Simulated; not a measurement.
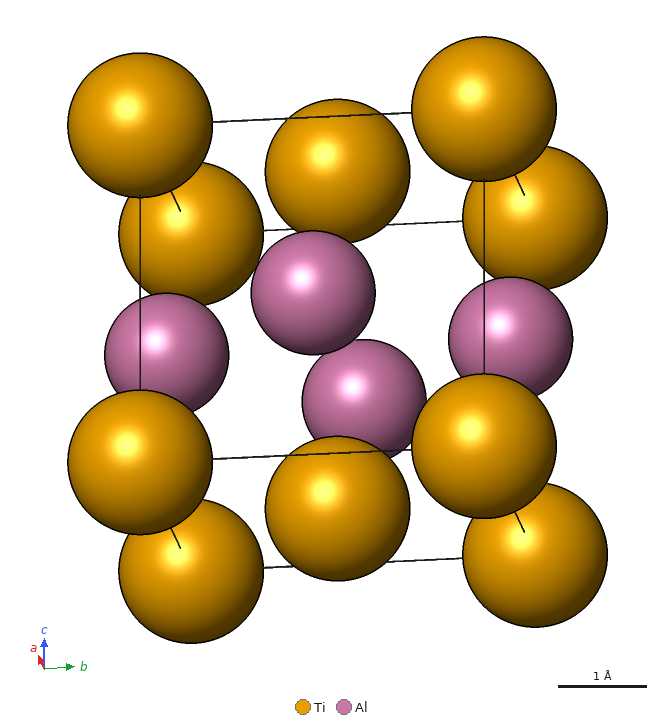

Spheres-only representation of a periodic structure, projected from a general direction. Thin lines show the conventional unit cell, with boundary atoms drawn in all their periodic places.

TiAl, space group Cm (No. 8), a = 3.95 Å, b = 3.95 Å, c = 4.04 Å, α = 90.00°, β = 90.00°, γ = 90.00°.

Method used: unnamed code, DFT PBEsol, scalar-relativistic, plane waves, PAW. It ran with 420 eV cutoff, k-points about 0.10 Å⁻¹ apart, Gaussian smearing of 0.15 eV, no spin polarisation.

**What is the electronic character?**

No gap: in this calculation bands cross the Fermi level.

**Would the cell expand or shrink if it could?**

The computed pressure is 0.3 GPa (compressed: it would expand).

Starting structure: a structure as deposited in the Crystallography Open Database. The cell was then strained or its atoms displaced on purpose. It was the input of a calculation with the program.

The PBEsol single point behind this (2 atoms in its input) took 72 s on one thread of Intel Xeon Platinum 8375C (Ice Lake), with a peak memory of 1.2 GiB. The host was shared, and the program was a development build.
